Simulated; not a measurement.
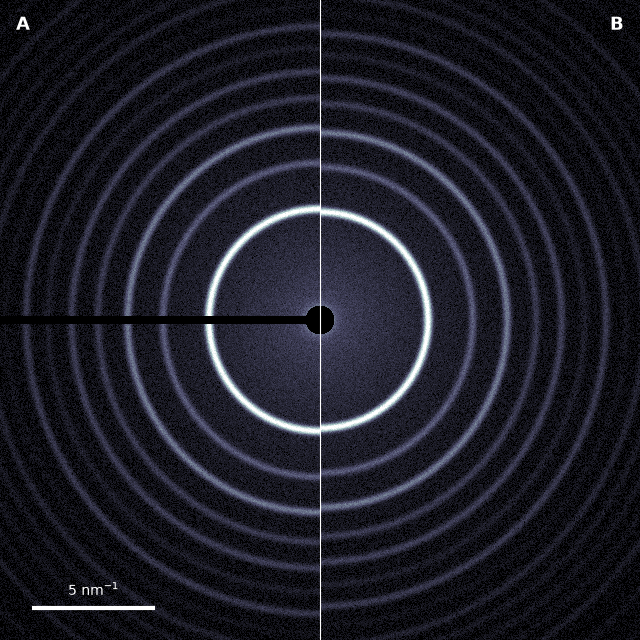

Simulated electron diffraction rings at 80 kV (λ = 0.0418 Å), scale in nm⁻¹ (radius = 1/d), for a fine-grained powder without texture. Kinematic intensities with B = 0.8 Å² for all atoms, without multiple scattering; brightness goes as intensity to the power 0.5, clipped at the top, with counting noise. Reflections closer than the ring width show as one ring. The left and right halves show two different samples, each scaled to its strongest ring.

Both are W in Im-3m, with cells of different size. Origins: A, coordinates from a relaxation with the program, DFT, LDA (PW92), plane waves (420 eV) with PAW, scalar-relativistic; B, the geometry relaxed with the program, DFT, BLYP, plane waves (420 eV) with PAW, scalar-relativistic.

Which half has the larger cell, and by how much?

Answer. Half B: the volume of B is 8.3 % larger than that of A, and a larger cell draws the rings inwards on average.
A: a = 3.135 Å, b = 3.135 Å, c = 3.135 Å, α = 90.00°, β = 90.00°, γ = 90.00°; 110 at 4.51 nm⁻¹ (d = 2.22 Å), 200 at 6.38 nm⁻¹ (d = 1.568 Å), 211 at 7.81 nm⁻¹ (d = 1.280 Å), 220 at 9.02 nm⁻¹ (d = 1.109 Å).
B: a = 3.220 Å, b = 3.220 Å, c = 3.220 Å, α = 90.00°, β = 90.00°, γ = 90.00°; 110 at 4.39 nm⁻¹ (d = 2.28 Å), 200 at 6.21 nm⁻¹ (d = 1.610 Å), 211 at 7.61 nm⁻¹ (d = 1.315 Å), 220 at 8.78 nm⁻¹ (d = 1.138 Å).

Time and hardware: of two timed runs behind this, the shorter took 2.6 s of wall time and the longer 11 s, on 2 to 4 threads (processor not recorded). For example: BLYP relaxation, 11 s on 2 threads. The program was a development build.
